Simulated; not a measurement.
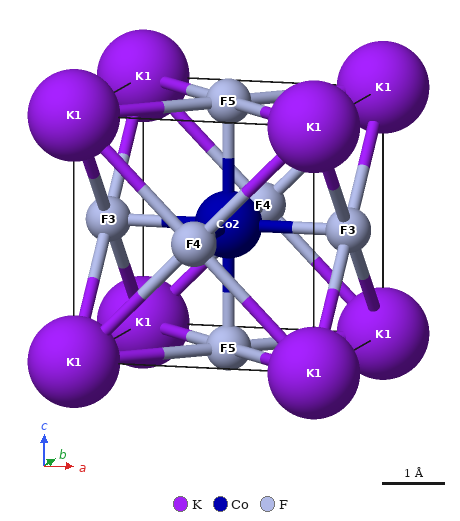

This is a crystal of KCoF$_{3}$ (set up in Pm-3m). A ball-and-stick model of the cell of the calculation, seen slightly off an axis.

These are results of DFT PBEsol, scalar-relativistic, plane waves, PAW, not measurements. (plane-wave cutoff 420 eV; k-point mesh 10 × 10 × 10; occupations gaussian; smearing width 0.1 eV; collinear spin)

The variant: All lengths are scaled by +1.0 % (volume +3.0 %), the atoms keeping their fractional coordinates. No relaxation follows.

The input:
```yaml
crystal:
  lattice:
    - [4.0707255341, 0.0, 0.0]
    - [0.0, 4.0707255341, 0.0]
    - [0.0, 0.0, 4.0707255341]
  atoms:
    - { symbol: K, position: [0.0, 0.0, 0.0] }
    - { symbol: Co, position: [0.5, 0.5, 0.5], spin: 2.8 }
    - { symbol: F, position: [0.0, 0.5, 0.5] }
    - { symbol: F, position: [0.5, 0.0, 0.5] }
    - { symbol: F, position: [0.5, 0.5, 0.0] }
basis:
  ecutwfc: 420
kpoints:
  mp_grid: { grid: [10, 10, 10] }
hamiltonian:
  xc: pbesol
scf:
  occupations: { method: gaussian, width: 0.1 }
output:
  forces: true
  stress: true
  eigenvalues: true
  populations: true
magnetization:
  spin_polarized: true
```

Launched with:
```bash
dft run input.yaml --threads 1 --pin off --max-ram 2560MiB --backend cpu --events-out ev --progress --plain --runs-dir out
```

What is the effect?

Answer. Energy change: +3.0 meV per atom. The pressure goes from 0.0 to −2.3 GPa. All forces vanish by symmetry. The absolute magnetisation stays at 3.02 μB per cell. Among the bonded contacts that change: F–K 2.850 → 2.878 Å, Co–F 2.015 → 2.035 Å. The space group stays Pm-3m (No. 221).

Wall-clock times with 5 atoms in the input: PBEsol single point, 33 s; PBEsol cell relaxation, 2.1 min. They ran on one thread of Arm Neoverse V1. Each time covers all that its run computed. The hosts were shared, and the program was a development build.
